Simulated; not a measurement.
# Run report: MnS, single-point calculation (part 2 of 2)

The same run, continued: MnS (P6₃mc, 4 atoms in the cell); DFT r2SCAN+U+J, scalar-relativistic, plane waves, PAW, U = 2 eV, J = 0.9 eV on Mn atom 1 d; U = 2 eV, J = 0.9 eV on Mn atom 2 d, spin-polarised; cutoff 500 eV, 6×6×3 k-mesh, Gaussian smearing of 0.05 eV, collinear spins. The structure derives from an entry of the Crystallography Open Database. It belongs to a series of runs on one base structure; here: natural orbitals of the symmetric run, filled by rank.

### Output, continued
```
  k-point 0 ↑: bands = ["-78.3864", "-78.3863", "-45.8778", "-45.8746", "-45.8647", "-45.8647", "-45.8641", "-45.8641", "-7.1398", "-6.4546", "1.4496", "1.6436", "1.6436", "1.7711", "1.7767", "1.7767", "2.8896", "2.8896", "3.1207", "3.1207", "3.4634", "6.2318", "6.2318", "6.9839", "7.1855", "7.1855", "8.7037", "10.2408", "13.3494", "13.3494", "13.7740", "14.5378"]
  k-point 1 ↑: bands = ["-78.3864", "-78.3864", "-45.8770", "-45.8754", "-45.8646", "-45.8646", "-45.8643", "-45.8643", "-6.9797", "-6.6379", "1.4173", "1.6064", "1.6630", "1.6630", "1.7289", "1.7289", "2.9617", "2.9617", "3.0783", "3.0783", "4.2695", "5.8300", "6.4573", "6.4573", "6.9339", "6.9339", "9.8574", "10.3329", "13.1248", "13.4495", "13.4495", "13.9006"]
  k-point 2 ↑: bands = ["-78.3864", "-78.3863", "-45.8775", "-45.8747", "-45.8653", "-45.8649", "-45.8648", "-45.8643", "-7.0003", "-6.3864", "1.4842", "1.6515", "1.7158", "1.7247", "1.8607", "1.8866", "2.8278", "2.8888", "3.1363", "3.1750", "3.4648", "5.2805", "5.8128", "6.1821", "6.7510", "6.9076", "9.7657", "11.1355", "12.6992", "13.7509", "13.8344", "14.3772"]
  k-point 13 ↓: bands = ["-72.0875", "-72.0875", "-39.5974", "-39.5974", "-39.5923", "-39.5923", "-39.5920", "-39.5913", "-5.9841", "-5.9841", "2.5572", "2.5572", "2.8747", "3.2262", "4.1755", "4.1755", "8.7304", "8.8672", "9.3227", "9.3227", "9.7803", "10.0921", "10.2418", "10.2418", "10.5926", "10.5926", "13.8047", "13.8431", "13.8431", "15.0191", "15.5165", "15.5165"]
Occupation matrices written to [file]
--- Löwdin populations: 4 sites ---
  site symbol       q [e]    m [muB]
     0     Mn     13.8369     4.7147
     1     Mn     13.8369     4.7147
     2      S      7.0187     0.2082
     3      S      7.0187     0.2082
  spilling = 0.006877 (of n_electrons = 42.000000)
--- Occupation matrices: 2 shells (run DFT+U table (all-electron-ortho-atomic); ε = 5.91e-3) ---
  Mn0 d_3D: site group C3v (3m)
  Mn0 d_3D up     Tr n = 4.9673  λ = 0.992 0.992 0.992 0.996 0.996  [5× z2 0.20 (T2 0.60) E(0.80)]
  Mn0 d_3D dn     Tr n = 0.3017  λ = 0.028 0.028 0.082 0.082 0.082  [2× xz 0.37 (E 0.99) E(1.00) | 3× z2 0.33 (T2 1.00) E(0.67)]
  specified occupation → Mn0 d_3D up: matrix, ‖Δ‖_F = 0.0527, Tr Δ = -0.1173, displaced = 0.0587, d_λ = 0.0527; orbital distance = 0.0000
  specified occupation → Mn0 d_3D dn: matrix, ‖Δ‖_F = 0.1078, Tr Δ = -0.2017, displaced = 0.1008, d_λ = 0.1078; orbital distance = 0.0000
  Mn1 d_3D: site group C3v (3m)
  Mn1 d_3D up     Tr n = 4.9673  λ = 0.992 0.992 0.992 0.996 0.996  [5× z2 0.20 (T2 0.60) E(0.80)]
  Mn1 d_3D dn     Tr n = 0.3017  λ = 0.028 0.028 0.082 0.082 0.082  [2× xz 0.37 (E 0.99) E(1.00) | 3× z2 0.33 (T2 1.00) E(0.67)]
  specified occupation → Mn1 d_3D up: matrix, ‖Δ‖_F = 0.0527, Tr Δ = -0.1173, displaced = 0.0587, d_λ = 0.0527; orbital distance = 0.0000
  specified occupation → Mn1 d_3D dn: matrix, ‖Δ‖_F = 0.1078, Tr Δ = -0.2017, displaced = 0.1008, d_λ = 0.1078; orbital distance = 0.0000
  Tr n, λ and their labels are of the run-group-symmetrised matrices; stabiliser: 12 of 24 elements of G0×{1,Θ} (closed), max defect 1.9e-15 at τ = 1.3e-3
```

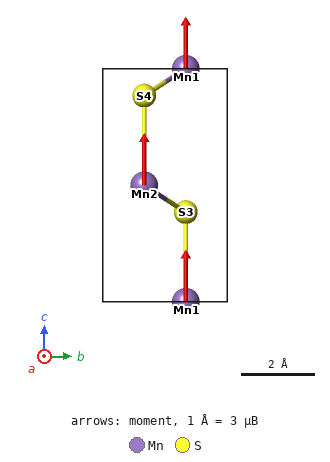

**Figure 1.** Magnetic moments of the sites as red arrows (ball-and-stick view of the cell of the calculation, along the a axis; atoms are numbered from 1 in the order of the input); small moments hardly show. The run is collinear, so the axis drawn is arbitrary. Site moments: Mn1, Mn2 (4.33 μB); S3, S4 (0.09 μB). They are counted near the atoms and needn't add up to the moment of the cell.

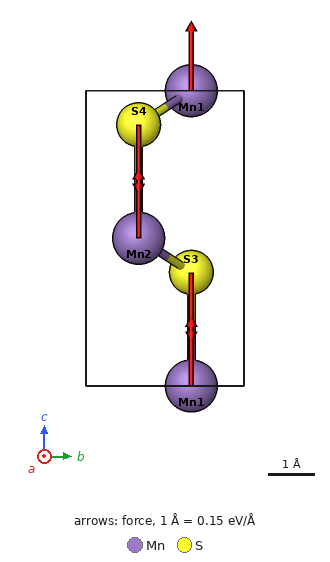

**Figure 2.** Forces on the atoms as red arrows (ball-and-stick view of the cell of the calculation, along the a axis; atoms are numbered from 1 in the order of the input). The largest act on S3, S4 (0.23 eV/Å); Mn1, Mn2 (0.23 eV/Å). The geometry is not a stationary point of this energy.

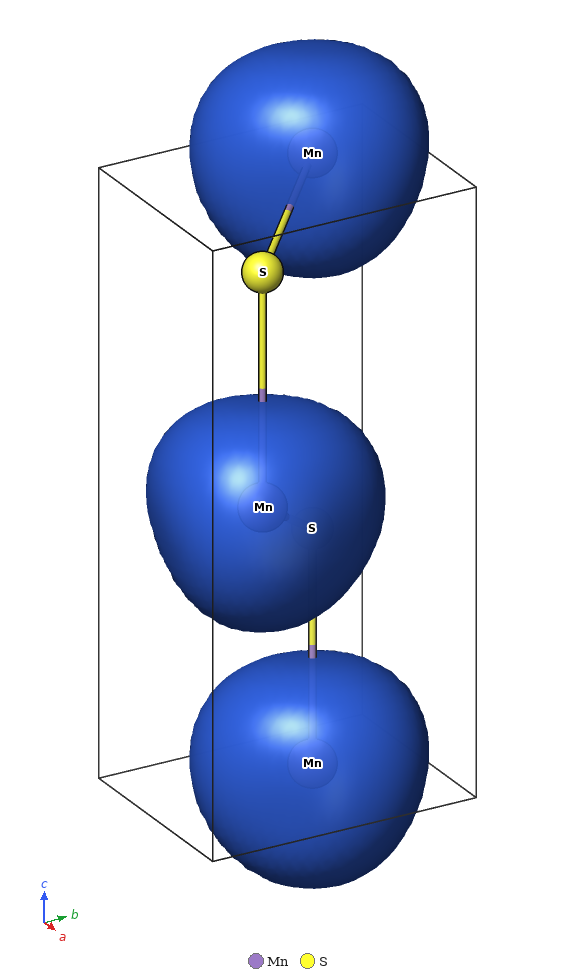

**Figure 3.** Isosurface of the spin density at +0.06 e/Å³ (blue), seen slightly off an axis. Sticks mark near contacts. The outline is the cell set on symmetry axes. The cell of the calculation (4 atoms) carries 10.0 μB net. In a PAW calculation such maps are meaningful between the atoms, not at the nuclei.

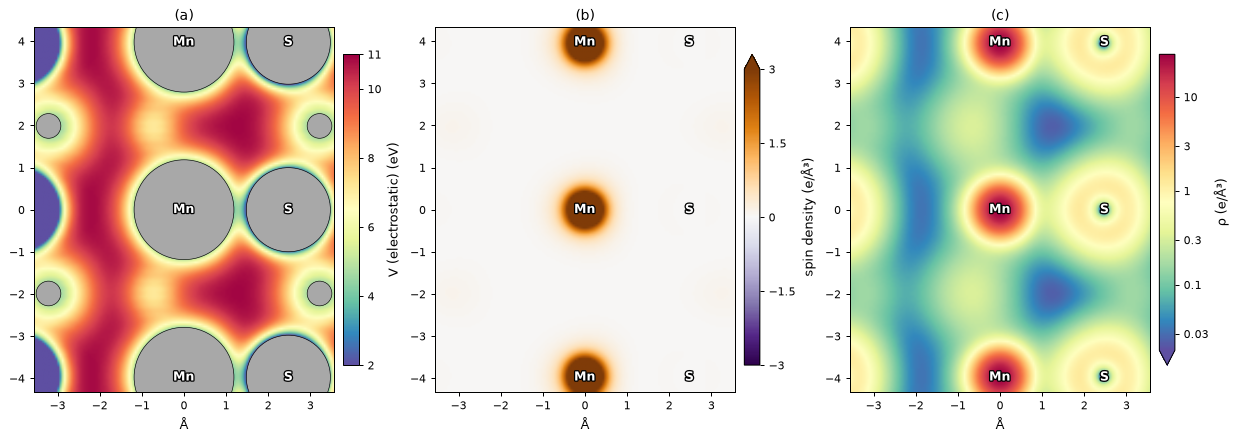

**Figure 4.** (a) electrostatic potential (local pseudopotential plus Hartree) felt by an electron; (b) spin density (up minus down); (c) valence charge density (pseudo) on the (11̄0) plane of the conventional cell. Grey discs, where drawn, cover atomic cores. Atoms in the plane: Mn and S. Mn–S (2.48 Å): ρ is about 0.41 e/Å³ halfway. Away from the nuclei the density in this plane falls to 0.03 e/Å³ at its lowest. The cell of the calculation (4 atoms) carries 10.0 μB net. Outside the cores the potential energy rises away from the atoms and is highest about 2.2 Å from the nearest atoms; outside the discs it spans about 9 eV, and its zero is arbitrary.

This output came from the following input.

### Input file
```yaml
crystal:
  lattice:
    - [3.97600161, 0.0, 0.0]
    - [-1.9880008, 3.4433184, 0.0]
    - [0.0, 0.0, 6.4320005]
  atoms:
    - { symbol: Mn, position: [0.3333333333, 0.6666666667, 0.0], spin: 5.0 }
    - { symbol: Mn, position: [0.6666666667, 0.3333333333, 0.5], spin: 5.0 }
    - { symbol: S, position: [0.3333333333, 0.6666666667, 0.385] }
    - { symbol: S, position: [0.6666666667, 0.3333333333, 0.885] }
basis:
  ecutwfc: 500
  ecutrho_ratio: 4
kpoints:
  mp_grid: { grid: [6, 6, 3] }
hamiltonian:
  xc: r2scan
  hubbard:
    sites:
      - { site: 0, l: d, u: 2.0, j: 0.9, starting_ns: [{ spin: up, occupation_matrix: s0up }, { spin: down, occupation_matrix: s0down }] }
      - { site: 1, l: d, u: 2.0, j: 0.9, starting_ns: [{ spin: up, occupation_matrix: s1up }, { spin: down, occupation_matrix: s1down }] }
    occupation_matrices:
      s0up:
        matrix:
          - [0.97, 0.0, 0.0, 0.0, 0.0]
          - [0.0, 0.97, 0.0, 0.0, 0.0]
          - [0.0, 0.0, 0.97, 0.0, 0.0]
          - [0.0, 0.0, 0.0, 0.97, 0.0]
          - [0.0, 0.0, 0.0, 0.0, 0.97]
      s0down:
        matrix:
          - [0.02, 0.0, 0.0, 0.0, 0.0]
          - [0.0, 0.02, 0.0, 0.0, 0.0]
          - [0.0, 0.0, 0.02, 0.0, 0.0]
          - [0.0, 0.0, 0.0, 0.02, 0.0]
          - [0.0, 0.0, 0.0, 0.0, 0.02]
      s1up:
        matrix:
          - [0.97, 0.0, 0.0, 0.0, 0.0]
          - [0.0, 0.97, 0.0, 0.0, 0.0]
          - [0.0, 0.0, 0.97, 0.0, 0.0]
          - [0.0, 0.0, 0.0, 0.97, 0.0]
          - [0.0, 0.0, 0.0, 0.0, 0.97]
      s1down:
        matrix:
          - [0.02, 0.0, 0.0, 0.0, 0.0]
          - [0.0, 0.02, 0.0, 0.0, 0.0]
          - [0.0, 0.0, 0.02, 0.0, 0.0]
          - [0.0, 0.0, 0.0, 0.02, 0.0]
          - [0.0, 0.0, 0.0, 0.0, 0.02]
    ns_hold: { iters: 10 }
scf:
  occupations: { method: gaussian, width: 0.05 }
  lower_state_search: "off"
  max_iter: 150
output:
  forces: true
  stress: true
  eigenvalues: true
  populations: true
  hubbard: { sites: [{ site: 0, l: d }, { site: 1, l: d }] }
  write_density: true
  write_potential: true
  elf: true
  volumetric_format: npy
magnetization:
  spin_polarized: true
```

Command:
```bash
dft run input.yaml --threads 4 --pin off --max-ram 6144MiB --backend cpu --events-out ev --progress --plain --runs-dir out
```

### Results in brief

```json
{"quantity": "outcome", "value": "converged"}
{"quantity": "space group (tolerance 0.01 Å)", "value": "P6₃mc (186)"}
{"quantity": "electrons treated", "value": "42"}
{"quantity": "free energy", "value": "−9623.3733 eV"}
{"quantity": "Fermi energy", "value": "7.834 eV"}
{"quantity": "gap on the k-point mesh", "value": "1.30 eV"}
{"quantity": "net moment of the cell", "value": "10.00 μB"}
{"quantity": "integrated absolute moment", "value": "10.00 μB"}
{"quantity": "pressure", "value": "2.48 GPa"}
{"quantity": "largest force (length of the vector)", "value": "0.230 eV/Å"}
{"quantity": "hardware", "value": "4 threads of Arm Neoverse V2, 24 GiB of memory available, shared host"}
{"quantity": "wall time", "value": "10 s (CPU time 38 s)"}
{"quantity": "peak memory", "value": "0.58 GiB"}
```

The program warns: no lower state was ruled out.
